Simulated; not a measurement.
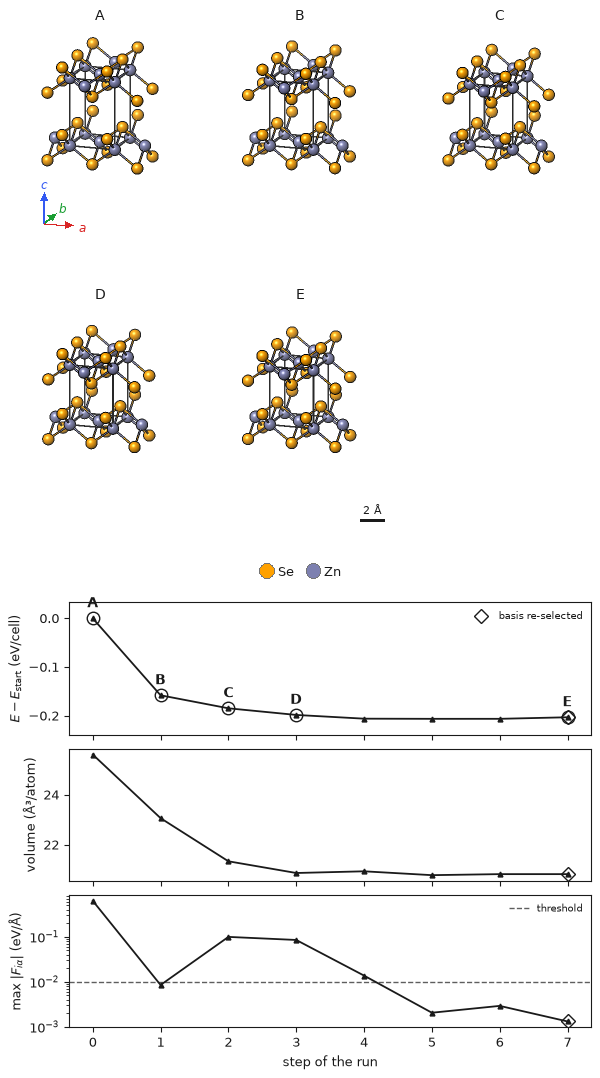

Frames of a relaxation of a crystal of ZnSe (set up in P4/nmm), marked on the history of the run. Style: ball-and-stick. Shown: the cell of the calculation, slightly off an axis.

The run lets cell and atoms move.

Level of theory: Kohn-Sham DFT of a periodic cell, LDA, built-in PAW.

Input file:
```yaml
crystal:
  lattice:
    - [4.107702, 0.0, 0.0]
    - [0.0, 4.107702, 0.0]
    - [0.0, 0.0, 6.07035]
  atoms:
    - { symbol: Se, position: [0.5, 0.0, 0.75372] }
    - { symbol: Se, position: [0.0, 0.5, 0.24628] }
    - { symbol: Zn, position: [0.5, 0.5, 0.0] }
    - { symbol: Zn, position: [0.0, 0.0, 0.0] }
hamiltonian:
  xc: lda
  pseudopotentials: { kind: paw }
kpoints:
  mp_grid: { grid: [5, 5, 4] }
scf:
  occupations: { method: fermi_dirac, width: 0.05 }
output:
  forces: true
  stress: true
  eigenvalues: true
relax:
  f_tol: 0.01
  max_steps: 40
  cell: { stress_tol: 0.05 }
```

Run as
```bash
dft run input.yaml --threads 2 --pin off --max-ram 5632MiB --backend cpu --events-out ev --progress --plain --runs-dir out
```

Question: What happens along the run?

Answer: The largest moves relative to the cell, 0.18 Å, are those of Se atoms. Zn stays in place. The volume changes by −18.7 %, with a = b 4.108 → 3.990 Å (−2.9 %), c 6.070 → 5.232 Å (−13.8 %). Among the contacts that change: Se–Zn 2.540 → 2.476 Å. The space group stays P4/nmm (No. 129). After 6 accepted moves (7 points after the start) the energy has fallen by 0.203 eV per cell of the calculation. Largest force component: 0.63 eV/Å at the start, 0.0013 eV/Å at the end. Pressure: −4.68 GPa at the start and −0.02 GPa at the end. The SCF was repeated once at an unchanged geometry on a basis and grid sized afresh for the cell, which shifted the energy by 3.2 meV per cell of the calculation at most. Cost: 16 s on 2 threads of Arm Neoverse V2 (shared host), peak memory 0.4 GiB. Energy changes below include the shifts from bases selected anew. From step 0 to 1: Se atoms move most (0.04 Å), volume −9.9 %, energy −0.158 eV per cell of the calculation. From step 1 to 2: Se atoms move most (0.08 Å), volume −7.5 %, energy −26.7 meV per cell of the calculation. From step 2 to 3: Se atoms move most (0.04 Å), volume −2.2 %, energy −13.6 meV per cell of the calculation. From step 3 to 7: Se atoms move most (0.02 Å), volume −0.2 %, energy −4.8 meV per cell of the calculation.

```
step  E − E(0), meV/atom  largest force component, eV/Å  pressure, GPa  volume, Å³/atom                      note
   0                0.00                         0.6309          -4.68           25.607                          
   1              -39.50                         0.0085          -0.81           23.063                          
   2              -46.18                         0.0997           0.92           21.338                          
   3              -49.58                         0.0852           0.91           20.870                          
   4              -51.50                         0.0138          -0.19           20.938                          
   5              -51.58                         0.0021           0.05           20.783                          
   6              -51.58                         0.0029           0.00           20.825                          
   7              -50.78                         0.0013          -0.02           20.825  same geometry, new basis
```

Limits of the set-up: without a dispersion correction the spacing of layers or molecules that only dispersion holds together is unreliable.
